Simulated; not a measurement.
**H: 8 runs along one coordinate**

System: H (4 atoms in the cell).
Method: DFT LDA, scalar-relativistic, plane waves, PAW, no spin polarisation.

The 8 runs differ only in the geometry, by a strain of the cell at fixed fractional positions. Against run 5, the strain is εxx = η and εyy = η. The structure derives from a Materials Project entry.

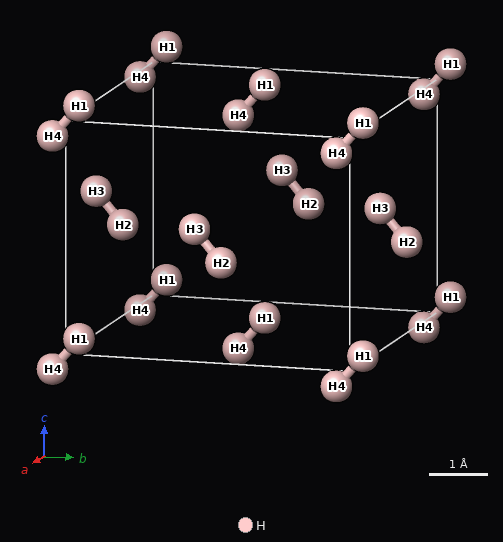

Figure 1. The structure of run 5 (ball-and-stick view of the cell 2 times as large as that of the calculation, set on its symmetry axes, seen slightly off an axis; atoms are numbered from 1 in the order of the input).

### Input of run 5
```yaml
crystal:
  lattice:
    - [2.6365987868, -2.5797393409, 0.0]
    - [2.6365987868, 2.5797393409, 0.0]
    - [0.0, 0.0, 4.141818]
  atoms:
    - { symbol: H, position: [0.95329563, 0.04670437, 0.06850889] }
    - { symbol: H, position: [0.45329563, 0.54670437, 0.43149111] }
    - { symbol: H, position: [0.54670437, 0.45329563, 0.56850889] }
    - { symbol: H, position: [0.04670437, 0.95329563, 0.93149111] }
basis:
  ecutwfc: 420
kpoints:
  mp_grid: { grid: [6, 6, 6] }
hamiltonian:
  xc: lda
scf:
  occupations: { method: gaussian, width: 0.05 }
output:
  forces: true
  stress: true
  eigenvalues: true
```

Command:
```bash
dft run input.yaml --threads 1 --pin off --max-ram 1228MiB --backend cpu --events-out ev --progress --plain --runs-dir out
```

Lattice vectors (Å) and fractional positions of run 5:
```
   2.636599   -2.579739    0.000000
   2.636599    2.579739    0.000000
   0.000000    0.000000    4.141818
H   0.953296  0.046704  0.068509
H   0.453296  0.546704  0.431491
H   0.546704  0.453296  0.568509
H   0.046704  0.953296  0.931491
```

Run 2 differs from it as follows:
```diff
-    - [2.6365987868, -2.5797393409, 0.0]
-    - [2.6365987868, 2.5797393409, 0.0]
+    - [2.5841291592, -2.5284012445, 0.0]
+    - [2.5841291592, 2.5284012445, 0.0]
```

### Results, with one run withheld

```csv
run,strain parameter η (%),"free energy per atom, from the lowest run given (meV)",pressure (GPa),gap on the mesh (eV)
1,−2.4876,1.53,1.08,8.69
2,−1.9900,?,?,?
3,−1.4925,0.91,0.90,8.69
4,−0.9950,0.65,0.81,8.69
5,0.0000,0.27,0.63,8.70
6,0.4975,0.14,0.55,8.70
7,1.2438,0.01,0.43,8.70
8,1.4925,0.00,0.39,8.70
```

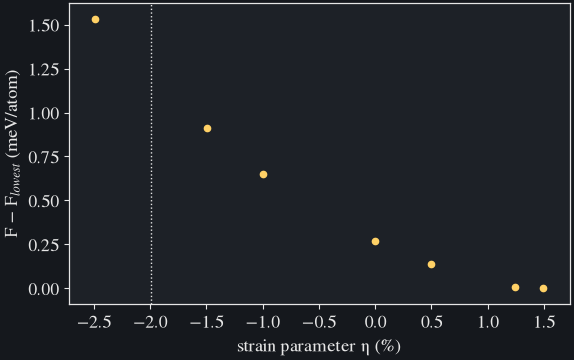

Figure 2. Free energy per atom of the runs given; the dotted line marks run 2.

Fit the runs given and predict run 2.

A cubic polynomial in the coordinate, fitted to the 7 runs given, misses them by at most 0.01 meV per atom. With x = η + 0.2488, it reads F = 0.35023 − 0.3469 x + 0.081632 x² + 0.0005082 x³ (meV per atom). At run 2 it gives 1.20 meV per atom, and the run itself gives 1.19. The fit has no minimum inside this range.

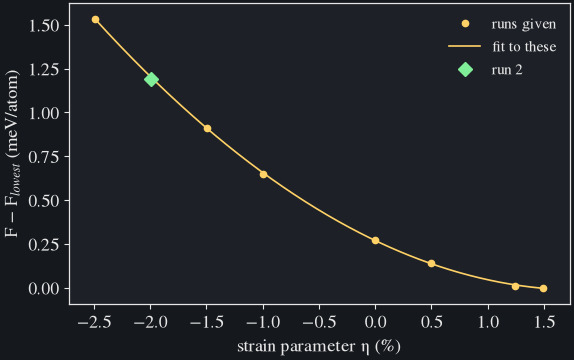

Figure 3. The fit and the withheld run.

### Output, shortened to warnings, some set-up lines, iterations and results (run 2)
```
Basis set: ecut = 420 eV, 1045 PW (Γ)
Symmetry: 8 space group operations
k-points: 52 of 216
Initial density: superposition of atomic densities (neutral atoms: chi_scale 0, normalization atom), corrected by the library's trained network
[...]
SCF iter   1: F=—  HF=-62.024910 eV  |F-HF|=—  |Δ(HF+E_count)|=         —  Δρ=7.99e-3  dr2=2.67e-2  ethr=1.77e-3  ⟨swp⟩=3.1  Hψ=2405  notcnv=0
SCF iter   2: F=—  HF=-62.015210 eV  |F-HF|=—  |Δ(HF+E_count)|=   9.70e-3  Δρ=2.68e-3  dr2=3.04e-3  ethr=6.67e-4  ⟨swp⟩=1.0  Hψ=728  notcnv=0
SCF iter   3: F=—  HF=-62.014077 eV  |F-HF|=—  |Δ(HF+E_count)|=   1.13e-3  Δρ=1.76e-4  dr2=5.63e-6  ethr=7.61e-5  ⟨swp⟩=2.0  Hψ=415  notcnv=0
SCF iter   4: F=—  HF=-62.014076 eV  |F-HF|=—  |Δ(HF+E_count)|=   5.30e-7  Δρ=3.49e-5  dr2=4.46e-7  ethr=1.41e-7  ⟨swp⟩=2.0  Hψ=406  notcnv=0
SCF iter   5: F=-62.014076 eV  HF=-62.014076 eV  |F-HF|=2.41e-9  |Δ(HF+E_count)|=   1.75e-7  Δρ=4.26e-6  dr2=5.39e-9  ethr=1.12e-8  ⟨swp⟩=1.9  Hψ=401  notcnv=0
SCF iter   6: F=-62.014076 eV  HF=-62.014076 eV  |F-HF|=3.41e-13  |Δ(HF+E_count)|=   1.56e-9  Δρ=6.81e-8  dr2=7.39e-13  ethr=1.35e-10  ⟨swp⟩=1.2  Hψ=928  notcnv=0
SCF 1 converged in 6 iterations: F = -62.014076 eV  dr2 = 7.39e-13
SCF converged after 6 iterations
Free energy (F): -62.014076 eV
Harris-Foulkes:  -62.014076 eV  (|F-HF|=3.41e-13)
Internal energy: -62.014076 eV  (E = F + TS)
E sigma→0 (E₀):  -62.014076 eV
Fermi energy:    -3.892113 eV
--- Per-component energies (eV) ---
  E_band       = -36.008553
  E_kinetic    = 52.360740
  E_local      = -91.781673  (includes V_loc(G=0)·N_el)
  E_nonlocal   = 6.570247
  E_hartree    = 21.597199
  E_xc         = -33.460993
  E_vxc        = -43.692644  (∫ρ·V_xc dr)
  E_paw        = -2.076462  (= ΣΔE_a)
  E_vpaw       = -2.654500  (= ΣTr[D̂ρ^β])
  E_aug_tail   = -0.005121  (compensation charges beyond the density's cutoff)
  E_ewald      = -15.218014
  E_smearing   = -0.000000  (= −TS)
  E_closure    = 0.000000  (closes the sum)
  Σ components = -62.014076   (vs F -62.014076, Δ=0.00e0)
--- Forces (eV/Å), atoms counted from 1 ---
  atom   1  H     -0.00000000     0.69978074     0.84023335
  atom   2  H     -0.00000000     0.69978074    -0.84023335
  atom   3  H      0.00000000    -0.69978074     0.84023335
  atom   4  H      0.00000000    -0.69978074    -0.84023335
  max |Σ_I F_I| component: 2.22e-16 eV/Å
--- Stress (GPa, compression-positive) ---
       -0.570334       0.000000       0.000000
        0.000000       1.289839       0.000000
        0.000000       0.000000       2.248096
  P = ⅓ Tr σ = 0.9892 GPa (9.892 kbar)
```

Time and hardware: 8 timed runs behind this (LDA single point; inputs of 4 atoms) took 1.1 to 1.6 s of wall time each (median 1.3 s), on one thread (processor not recorded). The program was a development build.
